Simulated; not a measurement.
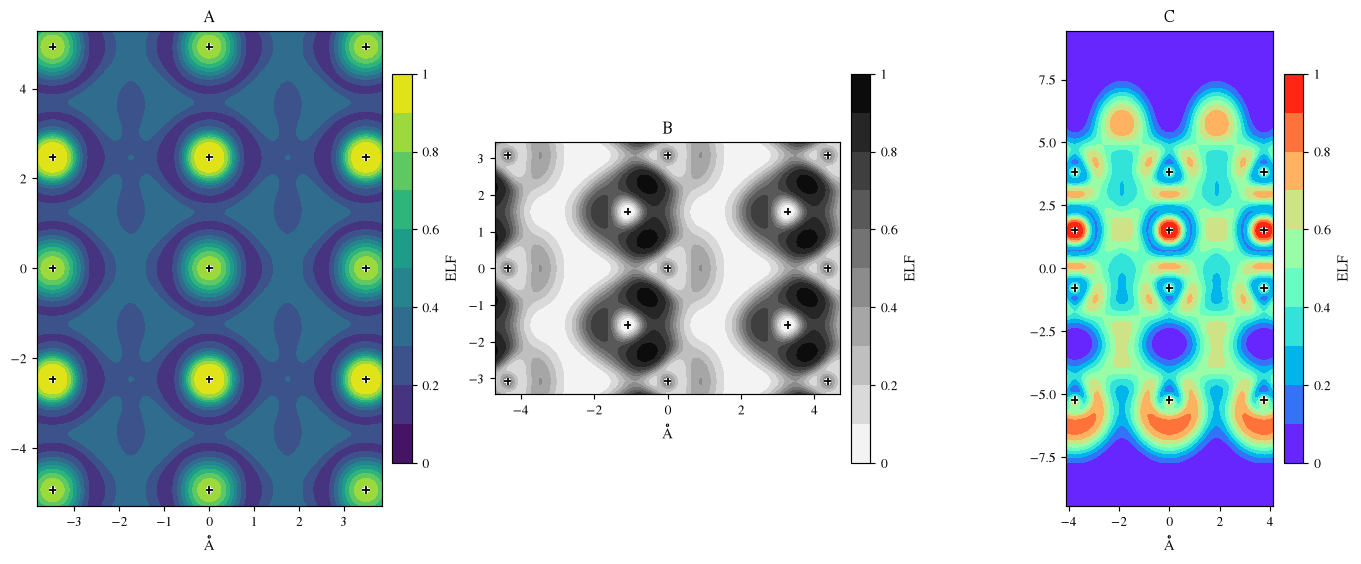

The ELF of 3 systems, each on a plane through atoms (crosses mark nuclei in the plane).

Level of theory: DFT PBEsol, scalar-relativistic, plane waves, PAW.

System 1: CoSi₂ (slab), the (010) plane of the calculation cell, a cut from vacuum to vacuum. Computed without spin polarisation.

```yaml
crystal:
  lattice:
    - [3.75651, 0.00000, 0.00000]
    - [-1.87826, 3.25323, 0.00000]
    - [0.00000, 0.00000, 25.73512]
  atoms:
    - { symbol: Si, position: [0.00000, 0.00000, 0.29670] }
    - { symbol: Co, position: [0.66667, 0.33333, 0.32239] }
    - { symbol: Si, position: [0.33333, 0.66667, 0.35153] }
    - { symbol: Si, position: [0.66667, 0.33333, 0.41083] }
    - { symbol: Co, position: [0.33333, 0.66667, 0.44123] }
    - { symbol: Si, position: [0.00000, 0.00000, 0.46946] }
    - { symbol: Si, position: [0.33333, 0.66667, 0.53054] }
    - { symbol: Co, position: [0.00000, 0.00000, 0.55877] }
    - { symbol: Si, position: [0.66667, 0.33333, 0.58917] }
    - { symbol: Si, position: [0.00000, 0.00000, 0.64847] }
    - { symbol: Co, position: [0.66667, 0.33333, 0.67761] }
    - { symbol: Si, position: [0.33333, 0.66667, 0.70330] }
```

System 2: SiC, the (011) plane of the conventional cell. Space group F-43m.

```yaml
crystal:
  lattice:
    - [4.35666, 0.00000, 0.00000]
    - [0.00000, 0.00000, -4.35666]
    - [0.00000, 4.35666, 0.00000]
  atoms:
    - { symbol: Si, position: [0.50000, 0.50000, 0.00000] }
    - { symbol: Si, position: [0.00000, 0.50000, 0.50000] }
    - { symbol: Si, position: [0.00000, 0.00000, 0.00000] }
    - { symbol: Si, position: [0.50000, 0.00000, 0.50000] }
    - { symbol: C, position: [0.75000, 0.75000, 0.25000] }
    - { symbol: C, position: [0.25000, 0.75000, 0.75000] }
    - { symbol: C, position: [0.25000, 0.25000, 0.25000] }
    - { symbol: C, position: [0.75000, 0.25000, 0.75000] }
```

System 3: FeCo₃, the (110) plane of the conventional cell. Space group Pm-3m; a cell that goes back to a database of computed crystals (as listed there, or changed since), not necessarily the ambient phase; spin-polarised.

Which map belongs to which system?

Panel A is system 3, FeCo₃: the plane holds Fe and Co. Fe–Co (2.47 Å): the ELF is about 0.25 at the midpoint; no shared electron pair shows on this line. Panel B is system 2, SiC: the plane holds Si and C. Si–C (1.89 Å): the ELF peaks at about 0.95 between the atoms, as expected for a shared electron pair. Panel C is system 1, CoSi₂: the plane holds Si and Co. Co–Si (2.30 Å): the ELF peaks at about 0.75 between the atoms.

Wall-clock times: PBEsol single point (4 atoms), 19 s on 2 threads of Intel Xeon Platinum 8259CL (Skylake/Cascade Lake); PBEsol cell relaxation (2 atoms), 20 s on one thread of Intel Xeon at 2.5 GHz (Skylake/Cascade Lake); PBEsol relaxation (12 atoms), 32 s on 2 threads of AMD EPYC 9R45 (Zen 5). Launch command of the longest: `dft run input.yaml --threads 2 --pin off --max-ram 5120MiB --backend cpu --events-out ev --progress --plain --runs-dir out`. The times give a sense of scale, and aren't a controlled comparison. The hosts were shared, and the program was a development build.
